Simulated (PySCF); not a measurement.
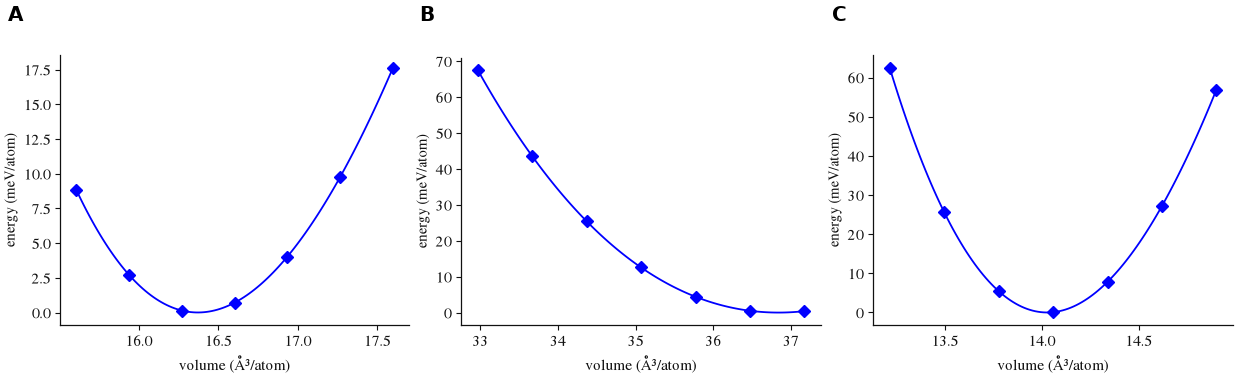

Each panel shows the energy against volume for one of these solids: Al, Fm-3m (No. 225); Bi, R-3m (No. 166); Ir, Fm-3m (No. 225).

How it was computed, with PySCF 2.14.0: periodic DFT in Gaussian orbitals, no spin polarisation; energies at scaled volumes of the given cell, shape and fractions fixed, counted from the fit's minimum, third-order Birch-Murnaghan fit. Level: PBE.

### Match the panels to the solids.

A is Al (energy from 0.14 meV/atom to 17.64 meV/atom, V0 16.37 Å³/atom, B0 71.6 GPa); B is Bi (energy from 0.40 meV/atom to 67.62 meV/atom, V0 36.84 Å³/atom, B0 43.1 GPa); C is Ir (energy from 0.07 meV/atom to 62.52 meV/atom, V0 14.03 Å³/atom, B0 378 GPa).

For Bi, limits of the calculation: spin-orbit coupling left out, heavy elements; the atomic fractions, and in a volume scan the shape, are frozen while scaling, which makes layered, chain and framework solids too stiff.

For Ir, limits of the calculation: coarse k mesh.

Cost: 3 timed runs behind this needed 2.1 to 4.8 min of wall time each, on 4 threads of various AMD EPYC and Intel Xeon processors. The hosts were shared with other jobs.
